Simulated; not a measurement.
**Band-structure calculation, with input and output: HgSe (part 2 of 2)**

The same run, continued: HgSe (slab, 10 atoms in the cell); DFT PBE, scalar-relativistic, plane waves, PAW, no spin polarisation; cutoff 420 eV, 8×6×1 k-mesh, Gaussian smearing of 0.1 eV. The structure derives from an entry of the Crystallography Open Database. It belongs to a series of runs on one base structure; here: bands of the relaxed slab.

Geometry of the input (Å; fractional positions):
```
4.4267  0.0000  0.0000
0.0000  6.2602  0.0000
0.0000  0.0000  23.8533
Hg 0.5000  0.4505  0.3372
Se 0.0000  0.2537  0.3070
Hg 0.0000  0.0221  0.4010
Se 0.5000  0.7697  0.4094
Hg 0.5000  0.5037  0.5000
Se 0.0000  0.2543  0.5000
Hg 0.0000  0.0220  0.5990
Se 0.5000  0.7698  0.5906
Hg 0.5000  0.4506  0.6628
Se 0.0000  0.2538  0.6930
```

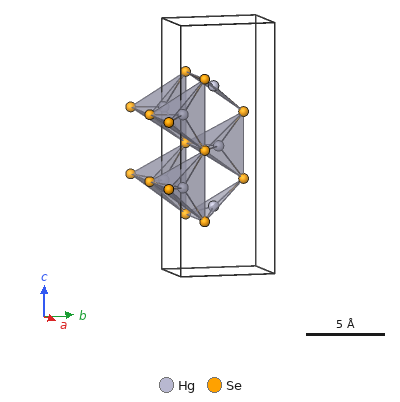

Fig. 1: The input geometry (polyhedral view of the cell of the calculation, with the vacuum cut short, seen slightly off an axis; polyhedra are completed across the faces of the cell).

### Output, continued
```
SCF iter   1: F=—  HF=-96414.315219 eV  |F-HF|=—  |Δ(HF+E_count)|=         —  Δρ=1.27e-3  dr2=4.84e-2  ethr=1.77e-3  p=0.000 e·Å  D=1.13e-5 V/Å  ΔV_dip=-0.00 eV  dr2_dipole=7.24e-10  V_vac-E_F(+/−)=5.12/5.12 eV  ⟨swp⟩=7.9  Hψ=10079  notcnv=0  defer=191
efield: sawtooth ramp at fractional position 0.9800 (placed from the atoms, in the widest stretch of the axis that holds none; the zero of the levels goes with the place), width 0.0400; the density the first Hamiltonian is built on has a dipole p = 0.000 e·Å; the dipole correction subtracts the counter field D = 1.13e-5 V/Å, which shifts the + side's vacuum level by -0.00 eV against the − side's; the planar-averaged density in the ramp window peaks in size at 9.9e-6 e/Å³
preconditioner: auto → Resta (q_TF=auto, 2.197 Å⁻¹)  ε∞=2.5  [insulator: Δε(μ)=0.262 eV  Ē_g=11.148 eV  σ=0.100 eV  W_gap=0.94  n_scr=130 (ndim 8)  ℏωp=13.7 eV  f_vac=0.565  D(μ)=0.08/eV (n_scr^D=0)  ε∞_Penn≈2.5  vacuum switching on, ρ_ref=9.0e-3 e/Å³]
SCF iter   2: F=—  HF=-96414.314381 eV  |F-HF|=—  |Δ(HF+E_count)|=   8.38e-4  Δρ=9.03e-4  dr2=2.30e-2  ethr=2.69e-5  p=0.000 e·Å  D=1.52e-5 V/Å  ΔV_dip=-0.00 eV  dr2_dipole=1.11e-9  V_vac-E_F(+/−)=5.23/5.23 eV  ⟨swp⟩=2.0  Hψ=3198  notcnv=0  defer=223
SCF iter   3: F=—  HF=-96414.311800 eV  |F-HF|=—  |Δ(HF+E_count)|=   2.58e-3  Δρ=3.90e-4  dr2=1.53e-3  ethr=1.28e-5  p=0.000 e·Å  D=1.27e-5 V/Å  ΔV_dip=-0.00 eV  dr2_dipole=4.91e-10  V_vac-E_F(+/−)=5.17/5.17 eV  ⟨swp⟩=2.0  Hψ=2143  notcnv=0  defer=223
SCF iter   4: F=—  HF=-96414.312343 eV  |F-HF|=—  |Δ(HF+E_count)|=   5.43e-4  Δρ=1.20e-4  dr2=1.75e-4  ethr=8.48e-7  p=0.000 e·Å  D=2.03e-5 V/Å  ΔV_dip=-0.00 eV  dr2_dipole=1.33e-9  V_vac-E_F(+/−)=5.16/5.16 eV  ⟨swp⟩=2.0  Hψ=2828  notcnv=0  defer=223
SCF iter   5: F=—  HF=-96414.312426 eV  |F-HF|=—  |Δ(HF+E_count)|=   8.37e-5  Δρ=4.53e-5  dr2=2.18e-5  ethr=9.70e-8  p=0.000 e·Å  D=1.14e-5 V/Å  ΔV_dip=-0.00 eV  dr2_dipole=6.41e-9  V_vac-E_F(+/−)=5.16/5.16 eV  ⟨swp⟩=2.0  Hψ=2739  notcnv=0  defer=223
SCF iter   6: F=—  HF=-96414.312231 eV  |F-HF|=—  |Δ(HF+E_count)|=   1.95e-4  Δρ=1.53e-5  dr2=3.00e-6  ethr=1.21e-8  p=0.000 e·Å  D=3.13e-5 V/Å  ΔV_dip=-0.00 eV  dr2_dipole=3.85e-8  V_vac-E_F(+/−)=5.15/5.16 eV  ⟨swp⟩=2.0  Hψ=3320  notcnv=0  defer=223
SCF iter   7: F=—  HF=-96414.312234 eV  |F-HF|=—  |Δ(HF+E_count)|=   2.88e-6  Δρ=6.99e-6  dr2=9.39e-7  ethr=1.67e-9  p=-0.000 e·Å  D=-1.83e-5 V/Å  ΔV_dip=0.00 eV  dr2_dipole=2.51e-7  V_vac-E_F(+/−)=5.16/5.15 eV  ⟨swp⟩=2.0  Hψ=3329  notcnv=0  defer=223
SCF iter   8: F=—  HF=-96414.312234 eV  |F-HF|=—  |Δ(HF+E_count)|=   4.21e-7  Δρ=4.28e-6  dr2=1.03e-6  ethr=5.22e-10  p=0.000 e·Å  D=7.36e-5 V/Å  ΔV_dip=-0.00 eV  dr2_dipole=6.30e-7  V_vac-E_F(+/−)=5.15/5.16 eV  ⟨swp⟩=2.0  Hψ=2829  notcnv=0  defer=223
SCF iter   9: F=-96414.312234 eV  HF=-96414.312234 eV  |F-HF|=2.38e-8  |Δ(HF+E_count)|=   9.43e-8  Δρ=1.80e-6  dr2=4.09e-8  ethr=5.56e-11  p=0.000 e·Å  D=2.04e-5 V/Å  ΔV_dip=-0.00 eV  dr2_dipole=1.91e-9  V_vac-E_F(+/−)=5.15/5.16 eV  ⟨swp⟩=17.8  Hψ=18026  notcnv=0
SCF 1 converged in 9 iterations: F = -96414.312234 eV  dr2 = 4.09e-8
  greatest PAW one-centre occupation: 1.000 electrons in one spin orbital (limit 2), on the Hg atom at site 8 (counted from 0), in its partial waves of l = 0
NSCF: frozen V_eff on 49 k-points
efield: sawtooth ramp at fractional position 0.9800 (kept from the solve that this one continues, or follows in the run), width 0.0400; the density the first Hamiltonian is built on has a dipole p = 0.000 e·Å; the dipole correction subtracts the counter field D = 2.04e-5 V/Å, which shifts the + side's vacuum level by -0.00 eV against the − side's; the planar-averaged density in the ramp window peaks in size at 5.5e-6 e/Å³
WARN: The output density's exchange-correlation potential varies sharply where the density is thin. Do not read a vacuum level from v_tot or v_xc, or from such a field of the output density. On a cell that repeats whose density bears no net charge and no dipole along the vacuum's axis use v_es (v_loc + v_h of the components); under efield.dipole_correction with no amplitude use v_es + v_field, which holds any external_charges[].barrier, or the levels of the report's work_function block, which leave it out; under a non-zero efield.amplitude the vacuum is tilted and has no level; on a cell that repeats and bears such a dipole with no correction it is tilted too, and efield.dipole_correction with no amplitude gives each side of its ramp a level where efield: is served; in a cell that repeats whose density bears a net charge (total_charge, or a fill off its count) it is curved and has none; of a slab under crystal.periodic whose density bears no net charge use v_es, which has a level on each side, short of where the two are joined; of another it falls or rises all the way out and has none; of a slab beside external_charges read slab_vacuum_level instead, which it has where they leave it neutral. The grid or the basis barely resolves most such structure, and the values can differ between equally converged runs; as a rule a tighter scf.convergence.dr2_threshold does not remove it. Where the density itself ripples (under the LDA too) a higher basis.ecutwfc lessens it. The files hold the spikes' plane waves up to the density's cutoff. Files: v_tot_of_output_density and the like, and their columns of v_z.tsv (output.write_potential); v_xc_of_output_density and the like, and their columns of v_comp_z.tsv (output.write_potential_components). Measured: with its Gaussian average of σ = 0.25 Å subtracted twice, the exchange-correlation potential is over 0.1 eV at 834 of the grid points where the equally averaged density (valence and model cores) is under 1e-3 e/Å³, and 0.491 eV at the most among them, at an averaged density of 8.8e-4 e/Å³. The input density's (outcome.potential() and, of a run that writes arrays, v_tot and v_xc) is over 0.1 eV, so measured, at 800 points of its own thin density, 0.487 eV at the most. See output.write_potential in the manual, Limitations
SCF converged after 9 iterations
Free energy (F): -96414.312234 eV
Harris-Foulkes:  -96414.312234 eV  (|F-HF|=2.38e-8)
Internal energy: -96414.312049 eV  (E = F + TS)
E sigma→0 (E₀):  -96414.312142 eV
Entropy (-TS):   -0.000186 eV (-0.019 meV/atom)
Fermi energy:    0.777898 eV
Dipole field:    D = -0.000012 V/Å  (p = -0.000044 e·Å, saw-weighted, corrected)
Work function:   Φ+ = 5.1553 eV   Φ− = 5.1550 eV
Levels:          The Fermi level and band energies are counted from a zero that moves with the ramp; work functions are not
--- Per-component energies (eV) ---
  E_band       = -5772.249738
  E_kinetic    = 3600.322158
  E_local      = -160761.193738  (includes V_loc(G=0)·N_el)
  E_nonlocal   = -2611.252809
  E_hartree    = 78453.080994
  E_xc         = -1616.615039
  E_vxc        = -1793.355558  (∫ρ·V_xc dr)
  E_paw        = -59280.077733  (= ΣΔE_a)
  E_vpaw       = -1112.951716  (= ΣTr[D̂ρ^β])
  E_aug_tail   = 0.001693  (compensation charges beyond the density's cutoff)
  E_efield     = 0.000000  (sawtooth field / dipole correction)
  E_vefield    = -0.000000  (∫n·V_field dr)
  E_ewald      = 45801.422425
  E_smearing   = -0.000186  (= −TS)
  E_closure    = -0.000000  (closes the sum)
  Σ components = -96414.312234   (vs F -96414.312234, Δ=0.00e0)
--- Forces (eV/Å), atoms counted from 1 ---
  atom   1  Hg     0.00000000     0.00807223    -0.00535240
  atom   2  Se     0.00000000    -0.01196866     0.00097708
  atom   3  Hg     0.00000000     0.00082524     0.00257967
  atom   4  Se     0.00000000     0.00871039     0.00188674
  atom   5  Hg     0.00000000    -0.01482980    -0.00103709
  atom   6  Se     0.00000000     0.00252970     0.00160974
  atom   7  Hg     0.00000000     0.00285928    -0.00277514
  atom   8  Se     0.00000000     0.00953781    -0.00142994
  atom   9  Hg     0.00000000     0.00679165     0.00589528
  atom  10  Se     0.00000000    -0.01251926    -0.00235572
  max |Σ_I F_I| component: 8.59e-6 eV/Å
--- Band table (eV; the first three rows and the last of 20) ---
  k-point 0: bands = ["-113.6601", "-113.6595", "-113.5084", "-113.5078", "-113.5056", "-62.1456", "-62.1450", "-62.1175", "-62.1169", "-62.1026", "-62.1021", "-61.9869", "-61.9863", "-61.9789", "-61.9764", "-61.9758", "-61.9710", "-61.9685", "-61.9627", "-61.9622", "-46.6489", "-46.6475", "-46.6414", "-46.6401", "-46.6372", "-46.6359", "-46.6087", "-46.6073", "-46.6072", "-46.6058", "-46.5367", "-46.5363", "-46.5297", "-46.5297", "-46.5292", "-46.5243", "-46.5238", "-46.5094", "-46.5082", "-46.4947", "-46.4943", "-46.4603", "-46.4598", "-46.4547", "-46.4542", "-12.1690", "-12.0355", "-11.7484", "-11.6911", "-11.6572", "-6.1979", "-6.1942", "-6.1143", "-6.0526", "-5.9260", "-5.8910", "-5.8742", "-5.8615", "-5.8387", "-5.7400", "-5.7166", "-5.6830", "-5.5670", "-5.5580", "-5.5567", "-5.5196", "-5.4934", "-5.4857", "-5.4374", "-5.4288", "-5.3987", "-5.3509", "-5.3500", "-5.2678", "-5.0632", "-3.9458", "-3.5024", "-3.0736", "-2.7291", "-1.9640", "-1.4463", "-1.1968", "-1.1044", "-0.8636", "-0.6474", "-0.1451", "0.2282", "0.2522", "0.4206", "0.6185", "0.9373", "1.8956", "2.4933", "3.0999", "3.3447", "3.8602", "4.6276", "5.2951", "5.5376", "5.8739", "6.0361", "6.0458", "6.4383", "6.4642", "6.6035", "6.7500", "7.0529", "7.1115", "7.5513", "7.9665", "8.0559", "8.0660", "8.4474", "8.5868", "8.8540", "8.9363"]
  k-point 1: bands = ["-113.6601", "-113.6595", "-113.5084", "-113.5078", "-113.5056", "-62.1456", "-62.1450", "-62.1175", "-62.1169", "-62.1026", "-62.1021", "-61.9869", "-61.9863", "-61.9789", "-61.9764", "-61.9758", "-61.9710", "-61.9685", "-61.9627", "-61.9622", "-46.6489", "-46.6475", "-46.6414", "-46.6401", "-46.6372", "-46.6359", "-46.6087", "-46.6073", "-46.6072", "-46.6058", "-46.5367", "-46.5363", "-46.5297", "-46.5297", "-46.5292", "-46.5243", "-46.5238", "-46.5094", "-46.5082", "-46.4947", "-46.4943", "-46.4603", "-46.4598", "-46.4547", "-46.4542", "-12.1397", "-12.0160", "-11.7488", "-11.7108", "-11.6879", "-6.1816", "-6.1800", "-6.1111", "-6.0476", "-5.9205", "-5.8980", "-5.8947", "-5.8406", "-5.8259", "-5.7761", "-5.7142", "-5.6943", "-5.6029", "-5.5614", "-5.5179", "-5.5067", "-5.4854", "-5.4844", "-5.4322", "-5.4241", "-5.3900", "-5.3606", "-5.3505", "-5.2737", "-5.1417", "-3.8451", "-3.7208", "-3.1287", "-2.6426", "-2.0687", "-1.2941", "-1.0883", "-0.9342", "-0.7829", "-0.5764", "-0.1425", "0.1182", "0.2384", "0.3307", "0.4770", "1.2675", "1.8482", "2.3248", "2.9238", "3.2654", "3.9631", "4.6898", "5.3060", "5.5914", "5.9083", "6.1603", "6.2140", "6.4023", "6.4865", "6.5569", "6.7853", "7.0173", "7.1515", "7.4558", "7.8007", "7.8533", "8.0838", "8.0937", "8.2882", "8.7226", "8.7308"]
  k-point 2: bands = ["-113.6601", "-113.6595", "-113.5084", "-113.5078", "-113.5056", "-62.1456", "-62.1450", "-62.1175", "-62.1169", "-62.1026", "-62.1021", "-61.9869", "-61.9863", "-61.9789", "-61.9764", "-61.9758", "-61.9710", "-61.9685", "-61.9627", "-61.9622", "-46.6489", "-46.6475", "-46.6414", "-46.6401", "-46.6372", "-46.6359", "-46.6087", "-46.6073", "-46.6072", "-46.6058", "-46.5367", "-46.5363", "-46.5297", "-46.5297", "-46.5292", "-46.5243", "-46.5238", "-46.5094", "-46.5082", "-46.4947", "-46.4943", "-46.4603", "-46.4598", "-46.4547", "-46.4542", "-12.0627", "-11.9664", "-11.7793", "-11.7609", "-11.7380", "-6.1445", "-6.1431", "-6.1030", "-6.0349", "-5.9146", "-5.9118", "-5.8958", "-5.8480", "-5.8376", "-5.7998", "-5.7871", "-5.6412", "-5.6278", "-5.5639", "-5.5139", "-5.4892", "-5.4852", "-5.4267", "-5.4227", "-5.4089", "-5.3830", "-5.3736", "-5.3564", "-5.2953", "-5.2701", "-4.0258", "-3.6768", "-3.2454", "-2.6299", "-2.1959", "-0.9180", "-0.7898", "-0.6477", "-0.5622", "-0.3840", "-0.1377", "-0.0202", "0.0918", "0.1166", "0.1502", "1.8380", "1.8467", "2.0798", "2.5270", "3.0133", "4.1834", "4.8314", "5.1092", "5.7481", "5.9003", "6.3585", "6.3943", "6.5277", "6.7511", "6.8582", "6.8650", "6.8758", "7.0743", "7.1630", "7.4066", "7.5963", "7.5965", "8.0734", "8.2002", "8.2679", "8.3822"]
  k-point 19: bands = ["-113.6601", "-113.6595", "-113.5084", "-113.5078", "-113.5056", "-62.1456", "-62.1450", "-62.1175", "-62.1169", "-62.1027", "-62.1022", "-61.9871", "-61.9865", "-61.9789", "-61.9764", "-61.9758", "-61.9710", "-61.9686", "-61.9627", "-61.9622", "-46.6488", "-46.6475", "-46.6415", "-46.6401", "-46.6372", "-46.6359", "-46.6087", "-46.6073", "-46.6072", "-46.6058", "-46.5367", "-46.5362", "-46.5297", "-46.5297", "-46.5292", "-46.5243", "-46.5238", "-46.5094", "-46.5082", "-46.4949", "-46.4944", "-46.4603", "-46.4598", "-46.4547", "-46.4542", "-11.8706", "-11.8033", "-11.6823", "-11.6266", "-11.5895", "-5.9951", "-5.9296", "-5.8574", "-5.8513", "-5.8506", "-5.8457", "-5.8201", "-5.8036", "-5.7848", "-5.7391", "-5.6521", "-5.5811", "-5.5572", "-5.5392", "-5.4477", "-5.4426", "-5.4364", "-5.4211", "-5.3727", "-5.3643", "-5.2632", "-5.2226", "-5.1577", "-5.0898", "-5.0072", "-4.4162", "-4.0481", "-4.0375", "-3.9985", "-3.6999", "-1.5504", "-1.4980", "-1.3885", "-1.2732", "-1.0862", "-0.7662", "-0.6954", "-0.5740", "-0.2267", "-0.1265", "2.1757", "2.5159", "3.1330", "3.6082", "3.6824", "4.6794", "4.6846", "5.9526", "6.2473", "6.5265", "6.6123", "6.7520", "6.9591", "7.0628", "7.4281", "7.5745", "7.6259", "7.7014", "7.7333", "7.7989", "8.1603", "8.2122", "8.4774", "8.6197", "8.8112", "8.9302"]
--- Löwdin populations: 10 sites ---
  site symbol       q [e]
     0     Hg     19.0363
     1     Se     16.7353
     2     Hg     18.9881
     3     Se     16.8307
     4     Hg     18.9839
     5     Se     16.8369
     6     Hg     18.9882
     7     Se     16.8306
     8     Hg     19.0363
     9     Se     16.7353
  spilling = 0.005546 (of n_electrons = 180.000000)
```

### File populations.tsv
```
# site	symbol	l	j	q
# orbitals = lowdin
# n_electrons = 180.000000
# spilling = 0.005546
0	Hg	0_5S	-	1.993692
0	Hg	0_6S	-	1.099845
0	Hg	1_5P	-	5.999142
0	Hg	2_5D	-	9.943656
1	Se	0_4S	-	1.950270
1	Se	1_4P	-	4.785078
1	Se	2_3D	-	9.999903
2	Hg	0_5S	-	1.993777
2	Hg	0_6S	-	1.034823
2	Hg	1_5P	-	5.999015
2	Hg	2_5D	-	9.960514
3	Se	0_4S	-	1.941072
3	Se	1_4P	-	4.889755
3	Se	2_3D	-	9.999918
4	Hg	0_5S	-	1.993722
4	Hg	0_6S	-	1.029839
4	Hg	1_5P	-	5.999014
4	Hg	2_5D	-	9.961285
5	Se	0_4S	-	1.945906
5	Se	1_4P	-	4.891104
5	Se	2_3D	-	9.999926
6	Hg	0_5S	-	1.993780
6	Hg	0_6S	-	1.034918
6	Hg	1_5P	-	5.999015
6	Hg	2_5D	-	9.960532
7	Se	0_4S	-	1.941050
7	Se	1_4P	-	4.889666
7	Se	2_3D	-	9.999918
8	Hg	0_5S	-	1.993692
8	Hg	0_6S	-	1.099844
8	Hg	1_5P	-	5.999142
8	Hg	2_5D	-	9.943661
9	Se	0_4S	-	1.950283
9	Se	1_4P	-	4.785107
9	Se	2_3D	-	9.999903
```

### Key numbers

```tsv
quantity	value
outcome	converged
electrons treated	180
free energy	−96414.3122 eV
work function, top face	5.16 eV
work function, bottom face	5.15 eV
Fermi energy	0.778 eV
gap on the k-point mesh	0.32 eV
gap on the band path	0.32 eV
work function (upper face)	5.16 eV
largest force (length of the vector)	0.015 eV/Å
hardware	4 threads of Arm Neoverse V1, 24 GiB of memory available, shared host
wall time	3.5 min (CPU time 14 min)
peak memory	3.5 GiB
```

### Notes

The program warns: the exchange-correlation potential is rough where the density is thin. Spin–orbit coupling is left out, which matters for Hg.
